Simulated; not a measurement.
**NaScO2: biaxial against axial strain**

Aim: for NaScO2, strain the cell in the xy plane and along z independently.

Computed with an electronic-structure code (DFT PBEsol, scalar-relativistic, plane waves, PAW, unless a step's input says otherwise).

2 further runs of the same task are left out: 1 that didn't finish, 1 set aside as unsound or not needed.

**1. The structure to begin with**

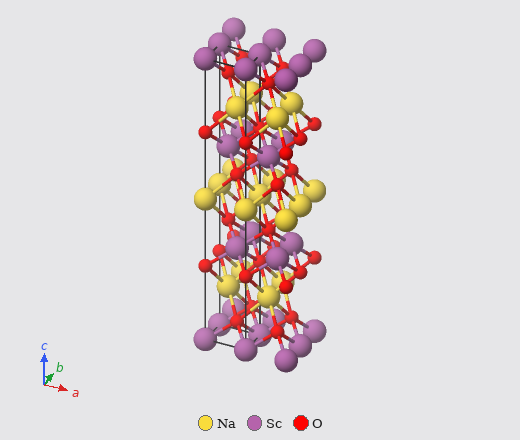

Start, viewed slightly off an axis; sodium yellow, scandium pink, oxygen red. 2×2×1 cells are drawn. Atoms on the faces are drawn again on the opposite ones. The cell drawn here is the conventional one.

As a file:

```xyz
4
Lattice="1.5830 0.9139 5.4233 -1.5830 0.9139 5.4233 0.0000 -1.8279 5.4233" Properties=species:S:1:pos:R:3 pbc="T T T"
Na    0.0000    0.0000    8.1350
Sc    0.0000    0.0000    0.0000
O     0.0000    0.0000    4.2627
O     0.0000    0.0000   12.0073
```

The cell is taken as given, not relaxed at this level.

**2. The reference cell**

Reference values: F = -4715.4106 eV; pressure -5.18 GPa; largest force 1.014 eV/Å; gap on the mesh 3.76 eV. It was computed beforehand with the settings of the runs below.

**3. The scan: biaxial against axial strain**

The cell is strained by p along both x and y and by q along z, with fractional coordinates fixed.

**4. At p = -0.080, q = -0.080**

input.yaml

```yaml
crystal:
  lattice:
    - [1.4563607114, 0.8408302488, 4.9894636]
    - [-1.4563607114, 0.8408302488, 4.9894636]
    - [0.0, -1.6816604976, 4.9894636]
  atoms:
    - { symbol: Na, position: [0.5, 0.5, 0.5] }
    - { symbol: Sc, position: [0.0, 0.0, 0.0] }
    - { symbol: O, position: [0.262, 0.262, 0.262] }
    - { symbol: O, position: [0.738, 0.738, 0.738] }
basis:
  ecutwfc: 420
kpoints:
  mp_grid: { grid: [9, 9, 9] }
hamiltonian:
  xc: pbesol
scf:
  occupations: { method: gaussian, width: 0.05 }
output:
  forces: true
  stress: true
  eigenvalues: true
```

Launch:

```sh
dft run input.yaml --threads 1 --pin off --max-ram 1228MiB --backend cpu --events-out ev --progress --plain --runs-dir out
```

Standard output (excerpt; [...] marks lines left out):

```text
Warning: RAYON_NUM_THREADS=1 ignored (pool sized by the plan → 1); use --threads N
[...]
Pseudopotentials: kind: paw
Pseudopotential: Na, paw, valence charge 9, recommended cutoff 420 eV (normal), Na.paw
Pseudopotential: Sc, paw, valence charge 11, recommended cutoff 420 eV (normal), Sc.paw
Pseudopotential: O, paw, valence charge 6, recommended cutoff 420 eV (normal), O.paw
Functional definition: PBEsol
[...]
Crystal: 4 atoms, lattice volume = 36.659 Å³
Basis set: ecut = 420 eV, 695 PW (Γ), FFT grids on a1−a3, a2−a3, a3, exchange–correlation on 40×40×72 points (8 copies of the dense FFT grid, shifted against one another)
Bands: 20, of which v1, the nominal top of the filled ones, is band 16 counted from 1 (15 counted from 0)
Symmetry: 12 space group operations
Space group: R-3m (ITA 166), of the structure as read, at distance tolerance 3.3e-5 Å
k-points: 85 of 729
[...]
SCF iter   1: F=—  HF=-4714.388144 eV  |F-HF|=—  |Δ(HF+E_count)|=         —  Δρ=1.83e-2  dr2=9.93e-2  ethr=1.77e-3  ⟨swp⟩=5.6  Hψ=7030  notcnv=0
[...]
SCF iter   6: F=-4714.361722 eV  HF=-4714.361722 eV  |F-HF|=1.99e-9  |Δ(HF+E_count)|=   7.61e-8  Δρ=5.41e-6  dr2=2.44e-9  ethr=2.50e-10  ⟨swp⟩=2.0  Hψ=5683  notcnv=0
[...]
SCF converged after 6 iterations
Free energy (F): -4714.361722 eV
[...]
E sigma→0 (E₀):  -4714.361722 eV
Fermi energy:    12.249079 eV
[...]
--- Forces (eV/Å), atoms counted from 1 ---
  atom   1  Na    -0.00000000     0.00000000    -0.00000000
  atom   2  Sc     0.00000000     0.00000000    -0.00000000
  atom   3  O      0.00000000    -0.00000000    -1.22526833
  atom   4  O      0.00000000     0.00000000     1.22526833
[...]
--- Stress (GPa, compression-positive) ---
       51.614534       0.000000       0.000000
        0.000000      51.614534       0.000000
        0.000000       0.000000      41.538501
  P = ⅓ Tr σ = 48.2559 GPa (482.559 kbar)
--- Band table (eV; the first three rows and the last of 85) ---
  k-point 0: bands = ["-38.1078", "-35.6393", "-15.0024", "-13.9743", "-13.9743", "-10.3471", "-10.0814", "-10.0814", "-6.7583", "-4.6437", "5.7898", "7.6818", "7.6818", "9.7570", "10.1820", "10.1820", "15.9725", "15.9725", "16.7843", "17.4193"]
[...]
```

It took 2.2 s on 1 thread of an x86-64 CPU, shared host; peak memory 0.46 GiB.

**5. At p = -0.080, q = 0.000**

input.yaml: that of step 4 with these lines changed.

```diff
@@ -2,5 +2,5 @@
   lattice:
-    - [1.4563607114, 0.8408302488, 4.9894636]
-    - [-1.4563607114, 0.8408302488, 4.9894636]
-    - [0.0, -1.6816604976, 4.9894636]
+    - [1.4563607114, 0.8408302488, 5.42333]
+    - [-1.4563607114, 0.8408302488, 5.42333]
+    - [0.0, -1.6816604976, 5.42333]
   atoms:
@@ -22 +22,5 @@
   eigenvalues: true
+  write_density: true
+  write_potential: true
+  elf: true
+  volumetric_format: npy
```

Launch:

```sh
dft run input.yaml --threads 1 --pin off --max-ram 1228MiB --backend cpu --events-out ev --progress --plain --runs-dir out
```

Standard output (excerpt; [...] marks lines left out):

```text
[...]
SCF converged after 6 iterations
Free energy (F): -4714.852581 eV
[...]
E sigma→0 (E₀):  -4714.852581 eV
Fermi energy:    10.978335 eV
[...]
--- Forces (eV/Å), atoms counted from 1 ---
  atom   1  Na     0.00000000    -0.00000000     0.00000000
  atom   2  Sc     0.00000000     0.00000000    -0.00000000
  atom   3  O     -0.00000000     0.00000000    -0.06978280
  atom   4  O     -0.00000000    -0.00000000     0.06978280
[...]
--- Stress (GPa, compression-positive) ---
       34.735323       0.000000       0.000000
        0.000000      34.735323      -0.000000
        0.000000      -0.000000       8.881649
  P = ⅓ Tr σ = 26.1174 GPa (261.174 kbar)
--- Band table (eV; the first three rows and the last of 85) ---
  k-point 0: bands = ["-39.5386", "-37.1299", "-16.3010", "-15.4547", "-15.4547", "-11.7048", "-11.5238", "-11.5238", "-7.6684", "-6.0044", "4.9065", "7.1276", "7.1276", "8.3794", "9.1596", "9.1596", "14.4900", "14.5975", "14.5975", "15.6690"]
[...]
```

Wall time 3.6 s (1 thread of an x86-64 CPU, shared host); peak memory 0.45 GiB.

The maps below are laid out on this run's own conventional cell (a, b, c = 2.913, 2.913, 16.270 Å).

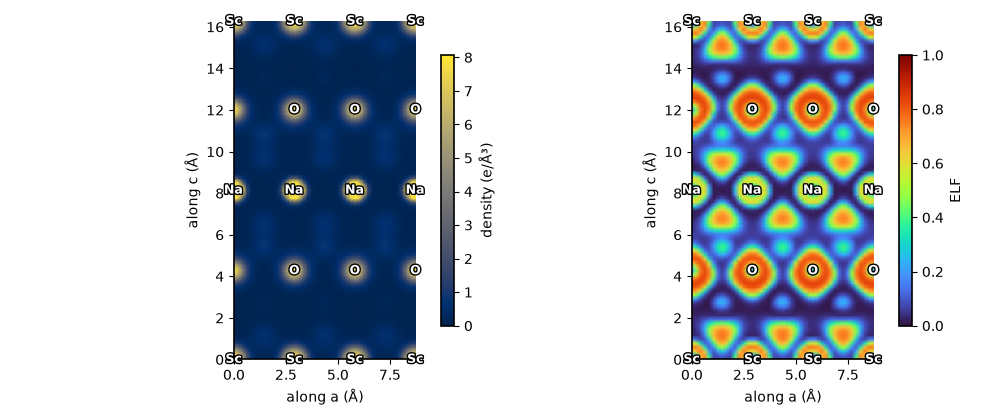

Density (left) and ELF (right) in a lattice plane of the grid's cell (edges 2.91 and 16.27 Å, at 0.000 of the third edge), which holds Na and Sc and O. Only atoms in the plane are labelled; the density scale stops at 8.07 e/Å³. Both are smooth fields of the valence electrons: close to the nuclei they are not physical.

Maxima of ELF outside the ion cores: 0.84 beside O, off the lines to its neighbours, 0.7 Å from O; 0.84 in the shell around O, 0.6 Å from O.

**6. Variant: occupations.method cold, occupations.width 0.2**

input.yaml: that of step 5 with these lines changed.

```diff
@@ -17,10 +17,6 @@
 scf:
-  occupations: { method: gaussian, width: 0.05 }
+  occupations: { method: cold, width: 0.2 }
 output:
   forces: true
+  eigenvalues: true
   stress: true
-  eigenvalues: true
-  write_density: true
-  write_potential: true
-  elf: true
-  volumetric_format: npy
```

Launch:

```sh
dft run input.yaml --threads 1 --pin off --max-ram 1228MiB --backend cpu --events-out ev --progress --plain --runs-dir out
```

Standard output (excerpt; [...] marks lines left out):

```text
Warning: RAYON_NUM_THREADS=1 ignored (pool sized by the plan → 1); use --threads N
[...]
[... 5 set-up lines as earlier in the session ...]
[...]
Crystal: 4 atoms, lattice volume = 39.847 Å³
Basis set: ecut = 420 eV, 793 PW (Γ), FFT grids on a1−a3, a2−a3, a3, exchange–correlation on 40×40×80 points (8 copies of the dense FFT grid, shifted against one another)
Bands: 20, of which v1, the nominal top of the filled ones, is band 16 counted from 1 (15 counted from 0)
[... 1 set-up line as earlier in the session ...]
Space group: R-3m (ITA 166), of the structure as read, at distance tolerance 3.4e-5 Å
k-points: 85 of 729
[...]
Fermi energy:    11.116555 eV
Step filling:    the computed levels leave a gap of 3.6382 eV = 18.2 smearing widths at the electron count; against every level under it full and every level over it empty, smearing changes F+E_penalty+E_count by +4.16e-40 meV and its σ→0 estimate by -6.30e-37 meV
[...]
--- Forces (eV/Å), atoms counted from 1 ---
  atom   1  Na     0.00000000     0.00000000    -0.00000000
  atom   2  Sc     0.00000000     0.00000000     0.00000000
  atom   3  O     -0.00000000    -0.00000000    -0.06977841
  atom   4  O     -0.00000000    -0.00000000     0.06977841
[...]
--- Stress (GPa, compression-positive) ---
       34.735250       0.000000       0.000000
        0.000000      34.735250      -0.000000
        0.000000      -0.000000       8.881536
  P = ⅓ Tr σ = 26.1173 GPa (261.173 kbar)
--- Band table (eV; the first three rows and the last of 85) ---
  k-point 0: bands = ["-39.5386", "-37.1300", "-16.3010", "-15.4547", "-15.4547", "-11.7048", "-11.5237", "-11.5237", "-7.6684", "-6.0044", "4.9065", "7.1276", "7.1276", "8.3794", "9.1596", "9.1596", "14.4900", "14.5975", "14.5975", "15.6689"]
[...]
```

Wall time 2.2 s (1 thread of an x86-64 CPU, shared host); peak memory 0.45 GiB.

```csv
run,ending,energy change,pressure (GPa),gap (eV),force (eV/Å),cycles,time
step 5,converged,0,26.1,3.64,0.07,6,3.6 s
variant,converged,0.0 meV/atom (σ→0),26.1,3.64,0.07,6,2.2 s
```

The changed input (smearing) leaves the energy the same to the digits printed.

**7. At p = -0.080, q = 0.080**

input.yaml: that of step 5 with these lines changed.

```diff
@@ -2,5 +2,5 @@
   lattice:
-    - [1.4563607114, 0.8408302488, 5.42333]
-    - [-1.4563607114, 0.8408302488, 5.42333]
-    - [0.0, -1.6816604976, 5.42333]
+    - [1.4563607114, 0.8408302488, 5.8571964]
+    - [-1.4563607114, 0.8408302488, 5.8571964]
+    - [0.0, -1.6816604976, 5.8571964]
   atoms:
@@ -22,5 +22 @@
   eigenvalues: true
-  write_density: true
-  write_potential: true
-  elf: true
-  volumetric_format: npy
```

Launch:

```sh
dft run input.yaml --threads 1 --pin off --max-ram 1228MiB --backend cpu --events-out ev --progress --plain --runs-dir out
```

Standard output (excerpt; [...] marks lines left out):

```text
[...]
SCF converged after 6 iterations
Free energy (F): -4714.756691 eV
[...]
E sigma→0 (E₀):  -4714.756691 eV
Fermi energy:    9.908789 eV
[...]
--- Forces (eV/Å), atoms counted from 1 ---
  atom   1  Na     0.00000000     0.00000000    -0.00000000
  atom   2  Sc    -0.00000000     0.00000000    -0.00000000
  atom   3  O      0.00000000     0.00000000     1.01066771
  atom   4  O      0.00000000    -0.00000000    -1.01066771
[...]
--- Stress (GPa, compression-positive) ---
       24.877503       0.000000       0.000000
        0.000000      24.877503      -0.000000
        0.000000      -0.000000     -17.539770
  P = ⅓ Tr σ = 10.7384 GPa (107.384 kbar)
--- Band table (eV; the first three rows and the last of 85) ---
  k-point 0: bands = ["-40.9083", "-38.4475", "-17.4401", "-16.7704", "-16.7704", "-12.9967", "-12.9044", "-12.9044", "-8.3825", "-7.0885", "4.1679", "6.7253", "6.7253", "7.2528", "8.3965", "8.3965", "12.4400", "13.3435", "13.3435", "14.2284"]
[...]
```

Wall time 3.2 s (1 thread of an x86-64 CPU, shared host); peak memory 0.46 GiB.

**8. At p = 0.000, q = -0.080**

input.yaml: that of step 7 with these lines changed.

```diff
@@ -2,5 +2,5 @@
   lattice:
-    - [1.4563607114, 0.8408302488, 5.8571964]
-    - [-1.4563607114, 0.8408302488, 5.8571964]
-    - [0.0, -1.6816604976, 5.8571964]
+    - [1.5830007733, 0.9139459226, 4.9894636]
+    - [-1.5830007733, 0.9139459226, 4.9894636]
+    - [0.0, -1.8278918452, 4.9894636]
   atoms:
```

Launch:

```sh
dft run input.yaml --threads 1 --pin off --max-ram 1228MiB --backend cpu --events-out ev --progress --plain --runs-dir out
```

Standard output (excerpt; [...] marks lines left out):

```text
Warning: RAYON_NUM_THREADS=1 ignored (pool sized by the plan → 1); use --threads N
[...]
[... 5 set-up lines as earlier in the session ...]
[...]
Crystal: 4 atoms, lattice volume = 43.312 Å³
Basis set: ecut = 420 eV, 833 PW (Γ), FFT grids on a1−a3, a2−a3, a3, exchange–correlation on 48×48×72 points (8 copies of the dense FFT grid, shifted against one another)
Bands: 20, of which v1, the nominal top of the filled ones, is band 16 counted from 1 (15 counted from 0)
[... 1 set-up line as earlier in the session ...]
Space group: R-3m (ITA 166), of the structure as read, at distance tolerance 3.5e-5 Å
k-points: 85 of 729
[...]
SCF iter   6: F=-4715.330331 eV  HF=-4715.330331 eV  |F-HF|=5.57e-9  |Δ(HF+E_count)|=   1.07e-6  Δρ=1.03e-5  dr2=1.61e-8  ethr=3.13e-10  ⟨swp⟩=3.2  Hψ=6913  notcnv=0
[...]
SCF converged after 6 iterations
Free energy (F): -4715.330331 eV
[...]
E sigma→0 (E₀):  -4715.330331 eV
Fermi energy:    9.918902 eV
[...]
--- Forces (eV/Å), atoms counted from 1 ---
  atom   1  Na    -0.00000000     0.00000000    -0.00000000
  atom   2  Sc    -0.00000000    -0.00000000     0.00000000
  atom   3  O      0.00000000    -0.00000000     0.21904945
  atom   4  O     -0.00000000     0.00000000    -0.21904945
[...]
--- Stress (GPa, compression-positive) ---
        1.579677       0.000000       0.000000
        0.000000       1.579677      -0.000000
        0.000000       0.000000      13.237505
  P = ⅓ Tr σ = 5.4656 GPa (54.656 kbar)
--- Band table (eV; the first three rows and the last of 85) ---
  k-point 0: bands = ["-40.4590", "-38.7417", "-17.7352", "-17.2440", "-17.2440", "-12.6631", "-12.4914", "-12.4914", "-8.4877", "-7.0255", "4.3210", "5.6701", "5.6701", "7.8353", "7.8353", "7.8702", "12.9307", "12.9307", "13.4101", "14.2549"]
[...]
```

Run time: 2.6 s. Hardware: 1 thread of an x86-64 CPU, shared host; peak memory 0.47 GiB.

(Part 1 of 2 ends here.)
